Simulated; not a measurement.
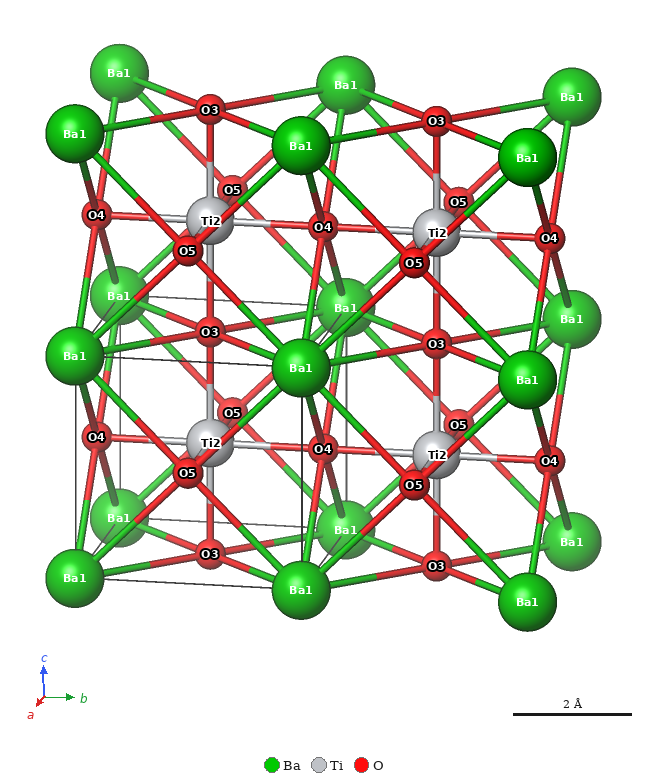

The structure as given in the input (ball-and-stick view of the cell of the calculation, repeated 1 × 2 × 2, seen slightly off an axis; atoms are numbered from 1 in the order of the input).

# BaTiO3: a changed input and its effect

System: BaTiO3 (5 atoms in the cell).
Method of the first run: DFT, PBE, plane waves, PAW, Ueff = 4 eV on Ti d, no spin polarisation.

The structure derives from an entry of the Crystallography Open Database. Text and figures count atoms from 1; the logs count them from 0 in places.

## Input, the first run
```yaml
crystal:
  lattice:
    - [2.7760051955, 1.6027273469, 2.2666466984]
    - [-2.7760051955, 1.6027273469, 2.2666466984]
    - [0.0, -3.2054546938, 2.2666466984]
  atoms:
    - { symbol: Ba, position: [-0.0042192847, -0.0042192847, -0.0042192847] }
    - { symbol: Ti, position: [0.4958508896, 0.4958508896, 0.4958508896] }
    - { symbol: O, position: [0.4956998825, 0.4956998825, 0.9956686301] }
    - { symbol: O, position: [0.4956998825, 0.9956686301, 0.4956998825] }
    - { symbol: O, position: [0.9956686301, 0.4956998825, 0.4956998825] }
basis:
  ecutwfc: 420
kpoints:
  mp_grid: { grid: [6, 6, 6] }
hamiltonian:
  xc: pbe
  hubbard: { sites: [{ species: Ti, l: d, u_eff: 4.0 }] }
scf:
  occupations: { method: gaussian, width: 0.02 }
  convergence: { dr2_threshold: 1.0e-08 }
output:
  forces: true
  eigenvalues: true
  stress: true
```

Command:
```bash
dft run input.yaml --threads 1 --pin off --max-ram 2560MiB --backend cpu --events-out ev --progress --plain --runs-dir out
```

Hardware: 1 thread of an x86-64 CPU, shared host.

## Output, shortened to warnings, some set-up lines, iterations and results (the first run)
```
Warning: output.stress: scf.convergence.dr2_threshold = 1e-8 eV is looser than the 5e-10 eV advised for a printed stress (1e-10 eV for each atom of the cell: 5). What an SCF threshold leaves in a stress goes as its square root, and in the free energy as the threshold itself, and one threshold admits the most on a small cell: of the crystals measured, under no hybrid functional and no lock of the …
Basis set: ecut = 420 eV, 1213 PW (Γ), exchange–correlation on 54×54×54 points (8 copies of the dense FFT grid, shifted against one another)
Symmetry: 6 space group operations
k-points: 32 of 216 (time reversal used)
Initial density: superposition of atomic densities (chi_scale 0.1, normalization cell, long waves kept (reshape's long-wave potential 0.00 eV rms))
[...]
SCF iter   1: F=—  HF=-10156.605365 eV  |F-HF|=—  |Δ(HF+E_count)|=         —  Δρ=6.29e-2  dr2=3.45e0  ethr=3.10e-3  ⟨swp⟩=7.7  Hψ=4385  notcnv=0
SCF iter   2: F=—  HF=-10155.957311 eV  |F-HF|=—  |Δ(HF+E_count)|=   6.48e-1  Δρ=3.34e-2  dr2=5.74e-1  ethr=3.10e-3  ⟨swp⟩=3.0  Hψ=2158  notcnv=0  defer=32
SCF iter   3: F=—  HF=-10155.899923 eV  |F-HF|=—  |Δ(HF+E_count)|=   5.74e-2  Δρ=1.43e-2  dr2=1.49e-1  ethr=1.43e-3  ⟨swp⟩=2.5  Hψ=1333  notcnv=0  defer=32
SCF iter   4: F=—  HF=-10155.899236 eV  |F-HF|=—  |Δ(HF+E_count)|=   6.87e-4  Δρ=6.12e-3  dr2=1.93e-2  ethr=3.73e-4  ⟨swp⟩=2.9  Hψ=1365  notcnv=0  defer=32
SCF iter   5: F=—  HF=-10155.900699 eV  |F-HF|=—  |Δ(HF+E_count)|=   1.46e-3  Δρ=1.54e-3  dr2=1.26e-3  ethr=4.81e-5  ⟨swp⟩=3.6  Hψ=1754  notcnv=0  defer=32
SCF iter   6: F=—  HF=-10155.901086 eV  |F-HF|=—  |Δ(HF+E_count)|=   3.87e-4  Δρ=3.03e-4  dr2=5.47e-5  ethr=3.14e-6  ⟨swp⟩=2.4  Hψ=1463  notcnv=0  defer=32
SCF iter   7: F=—  HF=-10155.901113 eV  |F-HF|=—  |Δ(HF+E_count)|=   2.69e-5  Δρ=6.35e-5  dr2=1.85e-6  ethr=1.37e-7  ⟨swp⟩=2.1  Hψ=1380  notcnv=0  defer=32
SCF iter   8: F=—  HF=-10155.901113 eV  |F-HF|=—  |Δ(HF+E_count)|=   4.41e-7  Δρ=1.35e-5  dr2=1.53e-7  ethr=4.62e-9  ⟨swp⟩=2.1  Hψ=1376  notcnv=0  defer=32
SCF iter   9: F=-10155.901113 eV  HF=-10155.901113 eV  |F-HF|=2.15e-10  |Δ(HF+E_count)|=   8.06e-8  Δρ=2.73e-6  dr2=4.57e-9  ethr=2.50e-11  ⟨swp⟩=10.6  Hψ=4498  notcnv=0
SCF 1 converged in 9 iterations: F = -10155.901113 eV  dr2 = 4.57e-9
SCF converged after 9 iterations
Free energy (F): -10155.901113 eV
Harris-Foulkes:  -10155.901113 eV  (|F-HF|=2.15e-10)
Internal energy: -10155.901113 eV  (E = F + TS)
E sigma→0 (E₀):  -10155.901113 eV
Fermi energy:    12.524833 eV
--- Per-component energies (eV) ---
  E_band       = -107.688928
  E_kinetic    = 977.072835
  E_local      = -2017.438567  (includes V_loc(G=0)·N_el)
  E_nonlocal   = 202.541990
  E_hartree    = 792.919762
  E_xc         = -493.787705
  E_vxc        = -549.285658  (∫ρ·V_xc dr)
  E_hubbard    = 3.381442  (on-site DFT+U / exact-exchange correction)
  E_vhub       = 2.334106  (the Hubbard potential's part of the band-sum identity)
  E_paw        = -6744.682640  (= ΣΔE_a)
  E_vpaw       = -308.761138  (= ΣTr[D̂ρ^β])
  E_aug_tail   = 0.007475  (compensation charges beyond the density's cutoff)
  E_ewald      = -2875.915705
  E_smearing   = -0.000000  (= −TS)
  E_closure    = -0.000000  (closes the sum)
  Σ components = -10155.901113   (vs F -10155.901113, Δ=0.00e0)
--- Forces (eV/Å), atoms counted from 1 ---
  atom   1  Ba    -0.00000000    -0.00000000    -0.00037671
  atom   2  Ti     0.00000000    -0.00000000    -0.00256247
  atom   3  O      0.00000000    -0.00133368     0.00098240
  atom   4  O     -0.00115500     0.00066684     0.00098240
  atom   5  O      0.00115500     0.00066684     0.00098240
  max |Σ_I F_I| component: 8.03e-6 eV/Å
--- Stress (GPa, compression-positive) ---
       14.928603       0.000000       0.000000
        0.000000      14.928603       0.000000
        0.000000       0.000000      14.922799
  P = ⅓ Tr σ = 14.9267 GPa (149.267 kbar)
Occupation matrices written to [file]
```

For the second run the input was changed thus:
```diff
-    - [2.7760051955, 1.6027273469, 2.2666466984]
-    - [-2.7760051955, 1.6027273469, 2.2666466984]
-    - [0.0, -3.2054546938, 2.2666466984]
+    - [2.8061815292, 1.6201496613, 2.2912860928]
+    - [-2.8061815292, 1.6201496613, 2.2912860928]
+    - [0.0, -3.2402993225, 2.2912860928]
-  convergence: { dr2_threshold: 1.0e-08 }
+  n_extra_bands: 1
```

What does this change do to the results?

With the same functional and potentials, the second run lies 28.4 meV per atom lower. The gap on the mesh goes from 2.41 to 2.33 eV. The pressure goes from 14.93 to 8.09 GPa. The volume per atom goes from 12.10 to 12.50 Å³. The cell is scaled evenly with the atoms at fixed fractional positions, so −ΔP/Δ ln V estimates the bulk modulus midway between the two volumes: about 210 GPa. The number of SCF iterations is the same.

## Output, shortened to warnings, some set-up lines, iterations and results (the second run)
```
Basis set: ecut = 420 eV, 1213 PW (Γ), exchange–correlation on 54×54×54 points (8 copies of the dense FFT grid, shifted against one another)
Symmetry: 6 space group operations
k-points: 32 of 216 (time reversal used)
Initial density: superposition of atomic densities (chi_scale 0.1, normalization cell, long waves kept (reshape's long-wave potential 0.00 eV rms))
[...]
SCF iter   1: F=—  HF=-10156.784646 eV  |F-HF|=—  |Δ(HF+E_count)|=         —  Δρ=6.22e-2  dr2=3.55e0  ethr=3.10e-3  ⟨swp⟩=6.4  Hψ=3517  notcnv=0
SCF iter   2: F=—  HF=-10156.115002 eV  |F-HF|=—  |Δ(HF+E_count)|=   6.70e-1  Δρ=3.28e-2  dr2=6.12e-1  ethr=3.10e-3  ⟨swp⟩=3.1  Hψ=1802  notcnv=0
SCF iter   3: F=—  HF=-10156.048485 eV  |F-HF|=—  |Δ(HF+E_count)|=   6.65e-2  Δρ=1.44e-2  dr2=1.64e-1  ethr=1.53e-3  ⟨swp⟩=2.3  Hψ=1039  notcnv=0
SCF iter   4: F=—  HF=-10156.042117 eV  |F-HF|=—  |Δ(HF+E_count)|=   6.37e-3  Δρ=6.76e-3  dr2=2.57e-2  ethr=4.11e-4  ⟨swp⟩=2.3  Hψ=1168  notcnv=0
SCF iter   5: F=—  HF=-10156.042677 eV  |F-HF|=—  |Δ(HF+E_count)|=   5.60e-4  Δρ=1.75e-3  dr2=1.83e-3  ethr=6.43e-5  ⟨swp⟩=3.5  Hψ=1488  notcnv=0
SCF iter   6: F=—  HF=-10156.043105 eV  |F-HF|=—  |Δ(HF+E_count)|=   4.28e-4  Δρ=3.63e-4  dr2=7.56e-5  ethr=4.58e-6  ⟨swp⟩=2.2  Hψ=1154  notcnv=0
SCF iter   7: F=—  HF=-10156.043150 eV  |F-HF|=—  |Δ(HF+E_count)|=   4.45e-5  Δρ=6.94e-5  dr2=2.24e-6  ethr=1.89e-7  ⟨swp⟩=2.1  Hψ=1276  notcnv=0
SCF iter   8: F=—  HF=-10156.043153 eV  |F-HF|=—  |Δ(HF+E_count)|=   3.27e-6  Δρ=1.35e-5  dr2=1.67e-7  ethr=5.61e-9  ⟨swp⟩=2.0  Hψ=1196  notcnv=0
SCF iter   9: F=-10156.043153 eV  HF=-10156.043153 eV  |F-HF|=2.15e-10  |Δ(HF+E_count)|=   9.51e-8  Δρ=2.48e-6  dr2=4.09e-9  ethr=2.50e-10  ⟨swp⟩=5.4  Hψ=2937  notcnv=0
SCF 1 converged in 9 iterations: F = -10156.043153 eV  dr2 = 4.09e-9
SCF converged after 9 iterations
Free energy (F): -10156.043153 eV
Harris-Foulkes:  -10156.043153 eV  (|F-HF|=2.15e-10)
Internal energy: -10156.043153 eV  (E = F + TS)
E sigma→0 (E₀):  -10156.043153 eV
Fermi energy:    12.009397 eV
--- Per-component energies (eV) ---
  E_band       = -127.481871
  E_kinetic    = 972.988344
  E_local      = -2056.408471  (includes V_loc(G=0)·N_el)
  E_nonlocal   = 202.178096
  E_hartree    = 803.638678
  E_xc         = -492.715105
  E_vxc        = -547.814919  (∫ρ·V_xc dr)
  E_hubbard    = 3.361822  (on-site DFT+U / exact-exchange correction)
  E_vhub       = 2.332603  (the Hubbard potential's part of the band-sum identity)
  E_paw        = -6744.104600  (= ΣΔE_a)
  E_vpaw       = -308.042693  (= ΣTr[D̂ρ^β])
  E_aug_tail   = 0.007566  (compensation charges beyond the density's cutoff)
  E_ewald      = -2844.989484
  E_smearing   = -0.000000  (= −TS)
  E_closure    = 0.000000  (closes the sum)
  Σ components = -10156.043153   (vs F -10156.043153, Δ=0.00e0)
--- Forces (eV/Å), atoms counted from 1 ---
  atom   1  Ba     0.00000000    -0.00000000    -0.00014691
  atom   2  Ti     0.00000000    -0.00000000    -0.00058263
  atom   3  O      0.00000000    -0.00007276     0.00024912
  atom   4  O     -0.00006301     0.00003638     0.00024912
  atom   5  O      0.00006301     0.00003638     0.00024912
  max |Σ_I F_I| component: 1.78e-5 eV/Å
--- Stress (GPa, compression-positive) ---
        8.091104      -0.000000      -0.000000
       -0.000000       8.091104      -0.000000
       -0.000000      -0.000000       8.085643
  P = ⅓ Tr σ = 8.0893 GPa (80.893 kbar)
Occupation matrices written to [file]
```

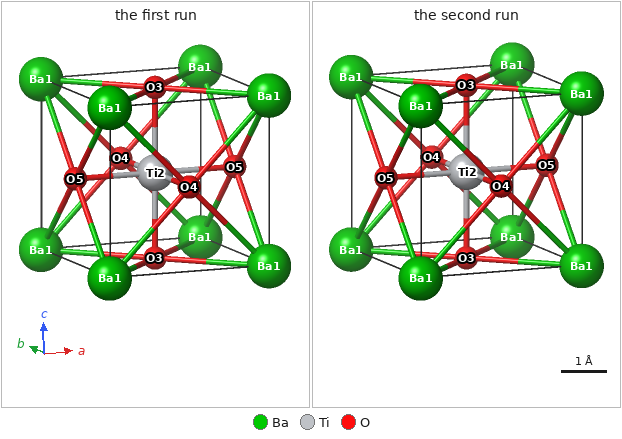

The two input geometries at one scale (ball-and-stick view of the cell of the calculation, seen slightly off an axis). The atoms keep their places relative to the cell (all moves are under 0.005 Å). Cell: a = b = c 3.926 → 3.969 Å (+1.1 %). Volume +3.3 %. Among the contacts that change: Ba1–O3 2.776 → 2.807 Å, Ti2–O3 1.964 → 1.985 Å.

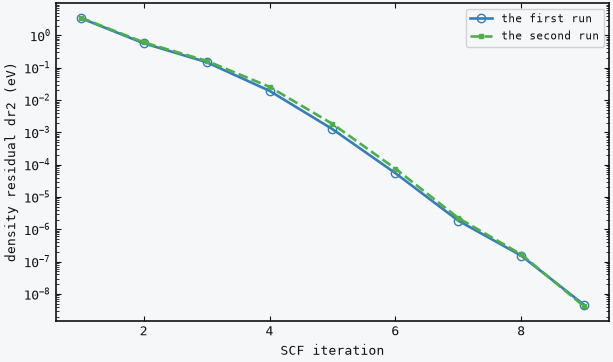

Convergence of the two runs: density residual dr2 against the SCF iteration. The first run takes 9 iterations in all, and the second run takes 9.

## The two runs side by side

| quantity | the first run | the second run |
| --- | --- | --- |
| outcome | converged | converged |
| free energy per atom (eV) | −2031.1802 | −2031.2086 |
| gap on the mesh (eV) | 2.41 | 2.33 |
| pressure (GPa) | 14.93 | 8.09 |
| volume per atom (Å³) | 12.10 | 12.50 |
| largest force (eV/Å) | 0.003 | 0.001 |
| SCF iterations | 9 | 9 |
| irreducible k-points | 32 | 32 |
| plane waves at Γ | 1213 | 1213 |
| wall time (shared host) | 4.5 s | 4 s |

For the first run: Warnings: the SCF threshold is looser than advised for the printed stress. The cell is under a pressure of 14.9 GPa at this level, so it is not at its equilibrium volume. For the second run: The cell is under a pressure of 8.1 GPa at this level, so it is not at its equilibrium volume.
